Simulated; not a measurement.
Consider SrLaCuO4.

```
CELL_PARAMETERS angstrom
-3.81890 -3.81890 0.00000
-1.90945 -1.90945 6.17126
-7.63781 3.81890 0.00000
ATOMIC_POSITIONS crystal
Cu 0.66420 0.00493 0.66667
Cu 0.33087 0.00493 0.33333
Cu 0.99753 0.00493 0.00000
La 0.30630 0.72072 0.66667
La 0.97297 0.72072 0.33333
La 0.63964 0.72072 0.00000
O 0.83817 0.99033 0.83333
O 0.50484 0.99033 0.50000
O 0.17150 0.99033 0.16667
O 0.00484 0.99033 0.50000
O 0.67150 0.99033 0.16667
O 0.33817 0.99033 0.83333
O 0.83059 0.67216 0.66667
O 0.49725 0.67216 0.33333
O 0.16392 0.67216 0.00000
O 0.49523 0.34287 0.66667
O 0.16190 0.34287 0.33333
O 0.82857 0.34287 0.00000
Sr 0.02733 0.27867 0.66667
Sr 0.69400 0.27867 0.33333
Sr 0.36067 0.27867 0.00000
```

Space group I4mm; a structure from a database of computed crystals, not necessarily the ambient phase; computed without spin polarisation.

Method: DFT PBEsol, scalar-relativistic, plane waves, PAW.

What will maps of the valence pseudo-density and electron localisation function show?

Answer. La–O (2.33 Å): ρ is about 0.54 e/Å³ halfway; the ELF is about 0.30 at the midpoint; no localised pair shows between them.
Sr–O (2.43 Å): ρ at the midpoint is about 0.3 e/Å³; the ELF is about 0.10 at the midpoint: no shared electron pair shows on this line.
Cu–O (2.05 Å): the density is about 0.52 e/Å³ at the midpoint; the ELF peaks at about 0.80 in the valence shell of O, 0.6 Å from its nucleus, and is about 0.20 at the midpoint; no shared electron pair shows on this line.

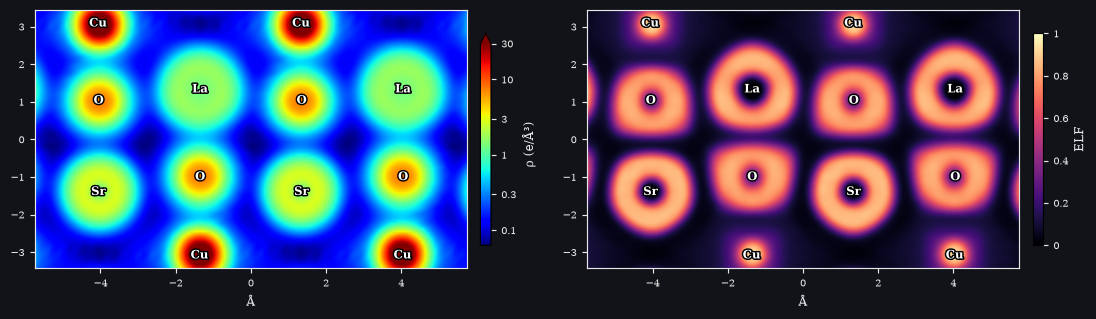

Computed valence pseudo-density and electron localisation function on the (001) plane of the calculation cell, in this order. 

Core electrons are frozen (PAW), and the valence fields are smoothed inside the atomic spheres.

Run time: the PBEsol single point behind this (21 atoms in its input) took 18 s on 8 threads of Intel Xeon Platinum 8488C (Sapphire Rapids), with a peak memory of 1.9 GiB. The command was `dft run input.yaml --threads 8 --pin off --max-ram 14336MiB --backend cpu --events-out ev --progress --plain --runs-dir out`. The host was shared, and the program was a development build.
